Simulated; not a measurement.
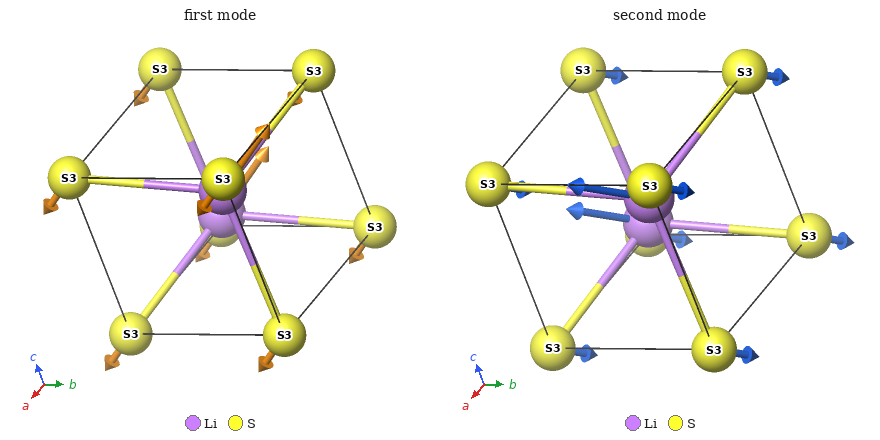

The system is Li₂S (Fm-3m, No. 225; 3 atoms in the cell); the picture shows the reference structure; its two panels give the patterns of the first and the second mode as arrows. 
- The energy is mapped over two normal modes frozen in (zone-centre modes of the 3-atom cell of this scan).
- Coordinates scanned: (1) amplitude of mode 4 (332 cm⁻¹), largest displacement; (2) amplitude of mode 5 (332 cm⁻¹), largest displacement.
- Nothing is relaxed (the cell and all other modes fixed).
- The scan uses an 11 × 11 grid; 21 points were computed and 100 follow by symmetry.
- Points are written as (first, second).
- All energies are given in meV per cell relative to the lowest grid point.
- These are results of DFT r2SCAN, scalar-relativistic, plane waves, PAW, not measurements. Settings: cutoff 520 eV, k-mesh 8×8×8, gaussian smearing 0.05 eV, no spin polarisation.

Its coordinates:

```
CELL_PARAMETERS angstrom
0.00000 2.84528 2.84528
2.84528 0.00000 2.84528
2.84528 2.84528 0.00000
ATOMIC_POSITIONS crystal
Li 0.25000 0.25000 0.25000
Li 0.75000 0.75000 0.75000
S 0.00000 0.00000 0.00000
```

The input of one point:

```yaml
crystal:
  lattice:
    - [0.0, 2.8452833938, 2.8452833938]
    - [2.8452833938, 0.0, 2.8452833938]
    - [2.8452833938, 2.8452833938, 0.0]
  atoms:
    - { symbol: Li, position: [0.25, 0.25, 0.25] }
    - { symbol: Li, position: [0.75, 0.75, 0.75] }
    - { symbol: S, position: [0.0, 0.0, 0.0] }
basis:
  ecutwfc: 520.0
kpoints:
  mp_grid: { grid: [8, 8, 8] }
hamiltonian:
  xc: r2scan
scf:
  occupations: { method: gaussian, width: 0.05 }
output:
  forces: true
  stress: true
  eigenvalues: true
  write_density: true
  write_potential: true
  elf: true
  volumetric_format: npy
```

Range: amplitude of mode 4 (332 cm⁻¹), largest displacement from −0.193 to 0.193 Å; amplitude of mode 5 (332 cm⁻¹), largest displacement from −0.193 to 0.193 Å.

What landscape does the calculation give?

The lowest grid point is at (0.000 Å, 0.000 Å). It is the only kind of minimum in the scanned range. The highest grid point, (−0.193 Å, −0.193 Å), lies 338 meV above the lowest. The gap on the k-mesh is 3.9 eV at the lowest point and runs from 3.7 to 3.9 eV over the map.

| second ↓, first → | −0.193 | −0.154 | −0.116 | −0.077 | −0.039 | 0.000 | 0.039 | 0.077 | 0.116 | 0.154 | 0.193 |
| --- | --- | --- | --- | --- | --- | --- | --- | --- | --- | --- | --- |
| 0.193 | 338 | 270 | 217 | 179 | 157 | 149 | 157 | 179 | 217 | 270 | 338 |
| 0.154 | 270 | 208 | 159 | 124 | 103 | 96 | 103 | 124 | 159 | 208 | 270 |
| 0.116 | 217 | 159 | 113 | 80 | 61 | 54 | 61 | 80 | 113 | 159 | 217 |
| 0.077 | 179 | 124 | 80 | 49 | 30 | 24 | 30 | 49 | 80 | 124 | 179 |
| 0.039 | 157 | 103 | 61 | 30 | 12 | 6 | 12 | 30 | 61 | 103 | 157 |
| 0.000 | 149 | 96 | 54 | 24 | 6 | 0 | 6 | 24 | 54 | 96 | 149 |
| −0.039 | 157 | 103 | 61 | 30 | 12 | 6 | 12 | 30 | 61 | 103 | 157 |
| −0.077 | 179 | 124 | 80 | 49 | 30 | 24 | 30 | 49 | 80 | 124 | 179 |
| −0.116 | 217 | 159 | 113 | 80 | 61 | 54 | 61 | 80 | 113 | 159 | 217 |
| −0.154 | 270 | 208 | 159 | 124 | 103 | 96 | 103 | 124 | 159 | 208 | 270 |
| −0.193 | 338 | 270 | 217 | 179 | 157 | 149 | 157 | 179 | 217 | 270 | 338 |

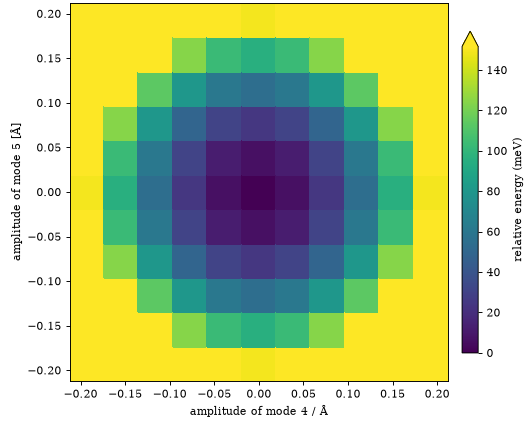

In the figure: one coloured cell a grid point, one colour for all values above the top of the scale.

The whole map (21 points run) took 4.9 min on 1 thread of Arm Neoverse V1, on a shared host.
